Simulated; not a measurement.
**Geometry relaxation, with input and output: In3As3H2 (part 1 of 3)**

- system: In3As3H2 (slab, 16 atoms in the cell)
- method: DFT PBE+D3(BJ), scalar-relativistic, plane waves, PAW, no spin polarisation

The structure derives from an entry of the Crystallography Open Database. The input holds or restrains some coordinates. It belongs to a series of runs on one base structure; here: clean slab, lower planes held. Figures and captions count atoms from 1; the log counts them from 0 in places.

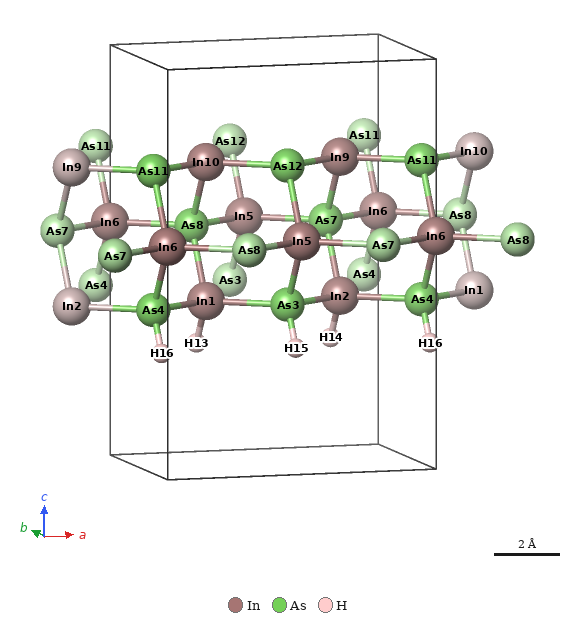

Figure 1. The structure as given in the input (ball-and-stick view of the cell of the calculation, with the vacuum cut short, seen slightly off an axis; neighbours outside the cell are drawn fainter; atoms are numbered from 1 in the order of the input). An atom can appear more than once, as a periodic image.

## Input file
```yaml
crystal:
  lattice:
    - [8.6438581907, 0.0, 0.0]
    - [0.0, 6.1121307423, 0.0]
    - [0.0, 0.0, 21.750798112]
  atoms:
    - { symbol: In, position: [0.25, 0.5, 0.4334953121] }
    - { symbol: In, position: [0.75, 0.5, 0.4334953121] }
    - { symbol: As, position: [0.5, 0.25, 0.4334953121] }
    - { symbol: As, position: [0.0, 0.25, 0.4334953121] }
    - { symbol: In, position: [0.5, 0.0, 0.5328463583] }
    - { symbol: In, position: [0.0, 0.0, 0.5328463583] }
    - { symbol: As, position: [0.75, 0.75, 0.5328463583] }
    - { symbol: As, position: [0.25, 0.75, 0.5328463583] }
    - { symbol: In, position: [0.75, 0.5, 0.6321974045] }
    - { symbol: In, position: [0.25, 0.5, 0.6321974045] }
    - { symbol: As, position: [0.0, 0.25, 0.6321974045] }
    - { symbol: As, position: [0.5, 0.25, 0.6321974045] }
    - { symbol: H, position: [0.25, 0.6653045417, 0.3678025955] }
    - { symbol: H, position: [0.75, 0.6653045417, 0.3678025955] }
    - { symbol: H, position: [0.5, 0.1064211981, 0.3764364954] }
    - { symbol: H, position: [0.0, 0.1064211981, 0.3764364954] }
basis:
  ecutwfc: 420
kpoints:
  mp_grid: { grid: [2, 3, 1] }
hamiltonian:
  xc: pbe
  dispersion: d3bj
scf:
  occupations: { method: gaussian, width: 0.1 }
output:
  forces: true
  eigenvalues: true
  write_density: true
  write_potential: true
  elf: true
  volumetric_format: npy
relax:
  adjacent_minimum: "off"
  f_tol: 0.03
  max_steps: 70
  constraints: [{ sites: [0, 1, 2, 3] }]
efield:
  axis: 3
  dipole_correction: true
  ramp_width: 0.04
```

Launched with:
```bash
dft run input.yaml --threads 4 --pin off --max-ram 10240MiB --backend cpu --events-out ev --progress --plain --runs-dir out
```

## Output
```
Engine: dft, x86_64-unknown-linux-gnu
Pseudopotentials: kind: paw
Pseudopotential: In, paw, valence charge 13, recommended cutoff 420 eV (normal), In.paw
Pseudopotential: As, paw, valence charge 15, recommended cutoff 420 eV (normal), As.paw
Pseudopotential: H, paw, valence charge 1, recommended cutoff 420 eV (normal), H.paw
Functional definition: PBE
  parameter kappa = 0.804
  parameter beta = 0.06672455060314922
  exchange = pbe_x(kappa = kappa, mu = beta*pi^2/3)
  correlation = pbe_c(beta = beta)
Crystal: 16 atoms, lattice volume = 1149.147 Å³
Basis set: ecut = 420 eV, 22445 PW (Γ), exchange–correlation on 120×90×300 points (8 copies of the dense FFT grid, shifted against one another)
Bands: 104, of which v1, the nominal top of the filled ones, is band 86 counted from 1 (85 counted from 0)
Symmetry: 4 space group operations
Space group: Pm (ITA 6), of the structure as read, at distance tolerance 1.0e-4 Å
k-points: 4 of 6 (time reversal used)
Non-local potential: In, projectors of the file, l = 0: 2, l = 1: 2, l = 2: 2, l = 3: 2
Non-local potential: As, projectors of the file, l = 0: 2, l = 1: 2, l = 2: 3, l = 3: 1
Non-local potential: H, projectors of the file, l = 0: 2, l = 1: 1
PAW form: soft (Blöchl's): semilocal exchange-correlation on the pseudo side does not see the compensation charge
PAW one-centre angular grid: In, 590 points (default); XC on 64 Gauss nodes
PAW one-centre angular grid: As, 590 points (default); XC on 64 Gauss nodes
PAW one-centre angular grid: H, 110 points (default); XC on 64 Gauss nodes
Initial density: superposition of atomic densities (neutral atoms: chi_scale 0, normalization atom), corrected by the library's trained network
Initial wavefunctions: pseudopotential atomic-orbital guess
Functional: x = pbe(κ = 0.804, μ = 0.2195149727645171), c = pbe(β = 0.06672455060314922)
SCF iter   1: F=—  HF=-62788.112775 eV  |F-HF|=—  |Δ(HF+E_count)|=         —  Δρ=1.62e-3  dr2=1.11e-1  ethr=1.77e-3  p=0.129 e·Å  D=2.03e-2 V/Å  ΔV_dip=-0.44 eV  dr2_dipole=1.36e-2  V_vac-E_F(+/−)=4.43/4.87 eV  ⟨swp⟩=7.0  Hψ=1758  notcnv=0  defer=1
efield: sawtooth ramp at fractional position 0.9800 (placed from the atoms, in the widest stretch of the axis that holds none; the zero of the levels goes with the place), width 0.0400; the density the first Hamiltonian is built on has a dipole p = 0.129 e·Å; the dipole correction subtracts the counter field D = 2.03e-2 V/Å, which shifts the + side's vacuum level by -0.44 eV against the − side's; the planar-averaged density in the ramp window peaks in size at 4.6e-6 e/Å³
preconditioner: auto → Resta (q_TF=auto, 1.988 Å⁻¹)  ε∞=1.8  [insulator: Δε(μ)=0.440 eV  Ē_g=13.202 eV  σ=0.100 eV  W_gap=1.00  n_scr=150 (ndim 8)  ℏωp=11.6 eV  f_vac=0.634  D(μ)=0.03/eV (n_scr^D=0)  ε∞_Penn≈1.8  vacuum switching on, ρ_ref=1.3e-2 e/Å³]
SCF iter   2: F=—  HF=-62788.108850 eV  |F-HF|=—  |Δ(HF+E_count)|=   3.92e-3  Δρ=1.09e-3  dr2=1.11e-1  ethr=6.46e-5  p=0.248 e·Å  D=3.91e-2 V/Å  ΔV_dip=-0.85 eV  dr2_dipole=4.55e-2  V_vac-E_F(+/−)=4.22/5.07 eV  ⟨swp⟩=2.2  Hψ=728  notcnv=0  defer=42
SCF iter   3: F=—  HF=-62788.100997 eV  |F-HF|=—  |Δ(HF+E_count)|=   7.85e-3  Δρ=7.11e-4  dr2=5.21e-2  ethr=6.43e-5  p=0.115 e·Å  D=1.81e-2 V/Å  ΔV_dip=-0.39 eV  dr2_dipole=1.69e-2  V_vac-E_F(+/−)=4.40/4.80 eV  ⟨swp⟩=2.0  Hψ=458  notcnv=0  defer=42
SCF iter   4: F=—  HF=-62788.095743 eV  |F-HF|=—  |Δ(HF+E_count)|=   5.25e-3  Δρ=3.23e-4  dr2=6.77e-3  ethr=3.03e-5  p=0.141 e·Å  D=2.21e-2 V/Å  ΔV_dip=-0.48 eV  dr2_dipole=1.96e-3  V_vac-E_F(+/−)=4.36/4.84 eV  ⟨swp⟩=1.5  Hψ=434  notcnv=0  defer=29
SCF iter   5: F=—  HF=-62788.095417 eV  |F-HF|=—  |Δ(HF+E_count)|=   3.26e-4  Δρ=1.11e-4  dr2=4.75e-4  ethr=3.93e-6  p=0.151 e·Å  D=2.38e-2 V/Å  ΔV_dip=-0.52 eV  dr2_dipole=9.79e-5  V_vac-E_F(+/−)=4.33/4.85 eV  ⟨swp⟩=1.8  Hψ=438  notcnv=0  defer=27
SCF iter   6: F=—  HF=-62788.095522 eV  |F-HF|=—  |Δ(HF+E_count)|=   1.04e-4  Δρ=2.79e-5  dr2=1.56e-5  ethr=2.76e-7  p=0.153 e·Å  D=2.40e-2 V/Å  ΔV_dip=-0.52 eV  dr2_dipole=8.42e-7  V_vac-E_F(+/−)=4.33/4.85 eV  ⟨swp⟩=2.0  Hψ=448  notcnv=0  defer=27
SCF iter   7: F=-62788.095533 eV  HF=-62788.095531 eV  |F-HF|=1.24e-6  |Δ(HF+E_count)|=   9.67e-6  Δρ=1.07e-5  dr2=1.85e-6  ethr=9.10e-9  p=0.153 e·Å  D=2.41e-2 V/Å  ΔV_dip=-0.52 eV  dr2_dipole=7.69e-9  V_vac-E_F(+/−)=4.33/4.85 eV  ⟨swp⟩=21.2  Hψ=4206  notcnv=0
SCF 1 converged in 7 iterations: F = -62788.095533 eV  dr2 = 1.85e-6
  greatest PAW one-centre occupation: 0.999 electrons in one spin orbital (limit 2), on the As atom at site 11 (counted from 0), in its partial waves of l = 2
relax step   1: F+E_penalty+E_count = -62788.09553253 eV  Δ(F+E_penalty+E_count) = +0.000e0 eV  max|allowed force component| = 1.131e0 eV/Å  Δτ_max = 0.0000 Å  (7 SCF iters, dr2 threshold 2.25e-5 eV, accepted)
Initial density: handed on by an earlier stage of this run
Initial wavefunctions: those handed on with the density
iter 1 solved again at ethr=5.03e-5 eV; its pass at ethr=3.10e-3 eV (dr2=8.65e-2 eV) is discarded
SCF iter   1: F=—  HF=-62788.848779 eV  |F-HF|=—  |Δ(HF+E_count)|=         —  Δρ=3.21e-3  dr2=8.64e-2  ethr=5.03e-5  p=0.153 e·Å  D=2.41e-2 V/Å  ΔV_dip=-0.52 eV  dr2_dipole=6.67e-3  V_vac-E_F(+/−)=4.20/4.72 eV  ⟨swp⟩=1.5  Hψ=1468  notcnv=0  defer=43
efield: sawtooth ramp at fractional position 0.9800 (handed on by an earlier solve), width 0.0400; the density the first Hamiltonian is built on has a dipole p = 0.153 e·Å; the dipole correction subtracts the counter field D = 2.41e-2 V/Å, which shifts the + side's vacuum level by -0.52 eV against the − side's; the planar-averaged density in the ramp window peaks in size at 2.9e-7 e/Å³
preconditioner: auto → Resta (q_TF=auto, 1.988 Å⁻¹)  ε∞=1.8  [insulator: Δε(μ)=0.846 eV  Ē_g=13.233 eV  σ=0.100 eV  W_gap=1.00  n_scr=150 (ndim 8)  ℏωp=11.6 eV  f_vac=0.636  D(μ)=0.00/eV (n_scr^D=0)  ε∞_Penn≈1.8  vacuum switching on, ρ_ref=1.3e-2 e/Å³]
SCF iter   2: F=—  HF=-62788.833137 eV  |F-HF|=—  |Δ(HF+E_count)|=   1.56e-2  Δρ=1.48e-3  dr2=3.47e-2  ethr=5.02e-5  p=0.062 e·Å  D=9.74e-3 V/Å  ΔV_dip=-0.21 eV  dr2_dipole=6.63e-3  V_vac-E_F(+/−)=4.37/4.58 eV  ⟨swp⟩=2.2  Hψ=621  notcnv=0  defer=43
SCF iter   3: F=—  HF=-62788.840131 eV  |F-HF|=—  |Δ(HF+E_count)|=   6.99e-3  Δρ=9.39e-4  dr2=7.88e-2  ethr=2.02e-5  p=0.156 e·Å  D=2.45e-2 V/Å  ΔV_dip=-0.53 eV  dr2_dipole=3.12e-2  V_vac-E_F(+/−)=4.27/4.80 eV  ⟨swp⟩=2.0  Hψ=669  notcnv=0  defer=43
SCF iter   4: F=—  HF=-62788.828794 eV  |F-HF|=—  |Δ(HF+E_count)|=   1.13e-2  Δρ=2.16e-4  dr2=1.27e-3  ethr=2.02e-5  p=0.074 e·Å  D=1.17e-2 V/Å  ΔV_dip=-0.25 eV  dr2_dipole=1.71e-4  V_vac-E_F(+/−)=4.39/4.65 eV  ⟨swp⟩=2.0  Hψ=496  notcnv=0  defer=43
SCF iter   5: F=—  HF=-62788.828788 eV  |F-HF|=—  |Δ(HF+E_count)|=   5.74e-6  Δρ=8.88e-5  dr2=1.32e-4  ethr=7.37e-7  p=0.077 e·Å  D=1.22e-2 V/Å  ΔV_dip=-0.26 eV  dr2_dipole=2.96e-7  V_vac-E_F(+/−)=4.39/4.65 eV  ⟨swp⟩=3.0  Hψ=750  notcnv=0  defer=43
SCF iter   6: F=-62788.828805 eV  HF=-62788.828808 eV  |F-HF|=3.11e-6  |Δ(HF+E_count)|=   2.00e-5  Δρ=3.11e-5  dr2=1.81e-5  ethr=4.65e-8  p=0.078 e·Å  D=1.23e-2 V/Å  ΔV_dip=-0.27 eV  dr2_dipole=1.80e-8  V_vac-E_F(+/−)=4.39/4.66 eV  ⟨swp⟩=17.8  Hψ=3831  notcnv=0
SCF 2 converged in 6 iterations: F = -62788.828805 eV  dr2 = 1.81e-5
relax step   2: F+E_penalty+E_count = -62788.82880527 eV  Δ(F+E_penalty+E_count) = -7.333e-1 eV  max|allowed force component| = 6.836e-1 eV/Å  Δτ_max = 0.1949 Å  (6 SCF iters, dr2 threshold 8.00e-5 eV, accepted)
SCF iter   1: F=—  HF=-62789.203757 eV  |F-HF|=—  |Δ(HF+E_count)|=         —  Δρ=3.13e-3  dr2=7.88e-2  ethr=3.94e-4  p=0.078 e·Å  D=1.23e-2 V/Å  ΔV_dip=-0.27 eV  dr2_dipole=1.84e-3  V_vac-E_F(+/−)=4.26/4.52 eV  ⟨swp⟩=4.2  Hψ=1098  notcnv=0  defer=43
efield: sawtooth ramp at fractional position 0.9800 (handed on by an earlier solve), width 0.0400; the density the first Hamiltonian is built on has a dipole p = 0.078 e·Å; the dipole correction subtracts the counter field D = 1.23e-2 V/Å, which shifts the + side's vacuum level by -0.27 eV against the − side's; the planar-averaged density in the ramp window peaks in size at 2.2e-7 e/Å³
preconditioner: auto → Resta (q_TF=auto, 1.988 Å⁻¹)  ε∞=1.8  [insulator: Δε(μ)=1.051 eV  Ē_g=13.234 eV  σ=0.100 eV  W_gap=1.00  n_scr=150 (ndim 8)  ℏωp=11.6 eV  f_vac=0.638  D(μ)=0.00/eV (n_scr^D=0)  ε∞_Penn≈1.8  vacuum switching on, ρ_ref=1.3e-2 e/Å³]
SCF iter   2: F=—  HF=-62789.193922 eV  |F-HF|=—  |Δ(HF+E_count)|=   9.83e-3  Δρ=1.39e-3  dr2=4.26e-2  ethr=4.58e-5  p=0.123 e·Å  D=1.94e-2 V/Å  ΔV_dip=-0.42 eV  dr2_dipole=1.24e-2  V_vac-E_F(+/−)=4.21/4.63 eV  ⟨swp⟩=2.0  Hψ=708  notcnv=0  defer=43
SCF iter   3: F=—  HF=-62789.197757 eV  |F-HF|=—  |Δ(HF+E_count)|=   3.83e-3  Δρ=9.22e-4  dr2=6.11e-2  ethr=2.48e-5  p=0.011 e·Å  D=1.80e-3 V/Å  ΔV_dip=-0.04 eV  dr2_dipole=2.06e-2  V_vac-E_F(+/−)=4.40/4.44 eV  ⟨swp⟩=2.0  Hψ=462  notcnv=0  defer=43
SCF iter   4: F=—  HF=-62789.189219 eV  |F-HF|=—  |Δ(HF+E_count)|=   8.54e-3  Δρ=2.51e-4  dr2=8.68e-4  ethr=2.48e-5  p=0.069 e·Å  D=1.08e-2 V/Å  ΔV_dip=-0.24 eV  dr2_dipole=1.12e-4  V_vac-E_F(+/−)=4.33/4.57 eV  ⟨swp⟩=2.0  Hψ=440  notcnv=0  defer=43
SCF iter   5: F=—  HF=-62789.189362 eV  |F-HF|=—  |Δ(HF+E_count)|=   1.43e-4  Δρ=9.29e-5  dr2=1.36e-4  ethr=5.05e-7  p=0.062 e·Å  D=9.79e-3 V/Å  ΔV_dip=-0.21 eV  dr2_dipole=1.12e-6  V_vac-E_F(+/−)=4.34/4.55 eV  ⟨swp⟩=2.0  Hψ=533  notcnv=0  defer=43
SCF iter   6: F=-62789.189393 eV  HF=-62789.189390 eV  |F-HF|=3.16e-6  |Δ(HF+E_count)|=   2.80e-5  Δρ=3.68e-5  dr2=1.56e-5  ethr=1.70e-8  p=0.063 e·Å  D=9.94e-3 V/Å  ΔV_dip=-0.22 eV  dr2_dipole=1.14e-7  V_vac-E_F(+/−)=4.34/4.56 eV  ⟨swp⟩=17.5  Hψ=3772  notcnv=0
SCF 3 converged in 6 iterations: F = -62789.189393 eV  dr2 = 1.56e-5
relax step   3: F+E_penalty+E_count = -62789.18939290 eV  Δ(F+E_penalty+E_count) = -3.606e-1 eV  max|allowed force component| = 3.485e-1 eV/Å  Δτ_max = 0.1949 Å  (6 SCF iters, dr2 threshold 2.92e-5 eV, accepted)
SCF iter   1: F=—  HF=-62789.350547 eV  |F-HF|=—  |Δ(HF+E_count)|=         —  Δρ=3.22e-3  dr2=9.15e-2  ethr=4.60e-4  p=0.063 e·Å  D=9.94e-3 V/Å  ΔV_dip=-0.22 eV  dr2_dipole=3.81e-3  V_vac-E_F(+/−)=4.25/4.47 eV  ⟨swp⟩=4.5  Hψ=1090  notcnv=0  defer=43
efield: sawtooth ramp at fractional position 0.9800 (handed on by an earlier solve), width 0.0400; the density the first Hamiltonian is built on has a dipole p = 0.063 e·Å; the dipole correction subtracts the counter field D = 9.94e-3 V/Å, which shifts the + side's vacuum level by -0.22 eV against the − side's; the planar-averaged density in the ramp window peaks in size at 3.1e-7 e/Å³
preconditioner: auto → Resta (q_TF=auto, 1.988 Å⁻¹)  ε∞=1.8  [insulator: Δε(μ)=1.170 eV  Ē_g=13.246 eV  σ=0.100 eV  W_gap=1.00  n_scr=150 (ndim 8)  ℏωp=11.6 eV  f_vac=0.640  D(μ)=0.00/eV (n_scr^D=0)  ε∞_Penn≈1.8  vacuum switching on, ρ_ref=1.3e-2 e/Å³]
SCF iter   2: F=—  HF=-62789.340497 eV  |F-HF|=—  |Δ(HF+E_count)|=   1.00e-2  Δρ=1.43e-3  dr2=5.22e-2  ethr=5.32e-5  p=0.130 e·Å  D=2.04e-2 V/Å  ΔV_dip=-0.44 eV  dr2_dipole=1.57e-2  V_vac-E_F(+/−)=4.16/4.60 eV  ⟨swp⟩=2.0  Hψ=720  notcnv=0  defer=49
SCF iter   3: F=—  HF=-62789.342112 eV  |F-HF|=—  |Δ(HF+E_count)|=   1.62e-3  Δρ=9.85e-4  dr2=5.29e-2  ethr=3.03e-5  p=0.019 e·Å  D=3.02e-3 V/Å  ΔV_dip=-0.07 eV  dr2_dipole=1.72e-2  V_vac-E_F(+/−)=4.34/4.41 eV  ⟨swp⟩=2.0  Hψ=456  notcnv=0  defer=49
SCF iter   4: F=—  HF=-62789.335172 eV  |F-HF|=—  |Δ(HF+E_count)|=   6.94e-3  Δρ=3.25e-4  dr2=1.25e-3  ethr=3.03e-5  p=0.074 e·Å  D=1.16e-2 V/Å  ΔV_dip=-0.25 eV  dr2_dipole=1.53e-4  V_vac-E_F(+/−)=4.28/4.53 eV  ⟨swp⟩=2.0  Hψ=436  notcnv=0  defer=49
SCF iter   5: F=—  HF=-62789.335404 eV  |F-HF|=—  |Δ(HF+E_count)|=   2.32e-4  Δρ=8.52e-5  dr2=1.38e-4  ethr=7.25e-7  p=0.066 e·Å  D=1.04e-2 V/Å  ΔV_dip=-0.23 eV  dr2_dipole=1.49e-6  V_vac-E_F(+/−)=4.29/4.52 eV  ⟨swp⟩=2.0  Hψ=508  notcnv=0  defer=49
SCF iter   6: F=-62789.335426 eV  HF=-62789.335424 eV  |F-HF|=2.73e-6  |Δ(HF+E_count)|=   1.93e-5  Δρ=3.81e-5  dr2=1.65e-5  ethr=1.83e-8  p=0.067 e·Å  D=1.05e-2 V/Å  ΔV_dip=-0.23 eV  dr2_dipole=4.03e-8  V_vac-E_F(+/−)=4.29/4.52 eV  ⟨swp⟩=18.0  Hψ=3970  notcnv=0
SCF 4 converged in 6 iterations: F = -62789.335426 eV  dr2 = 1.65e-5
relax step   4: F+E_penalty+E_count = -62789.33542632 eV  Δ(F+E_penalty+E_count) = -1.460e-1 eV  max|allowed force component| = 1.197e-1 eV/Å  Δτ_max = 0.1986 Å  (6 SCF iters, dr2 threshold 3.16e-5 eV, accepted)
```

Time and hardware: a run of the PBE+D3(BJ) relaxation behind this (16 atoms in its input) took 2.3 min of wall time on 4 threads of AMD EPYC 7R43 (Zen 3), with a peak memory of 2.1 GiB. The host was shared with other jobs. The program was a development build.
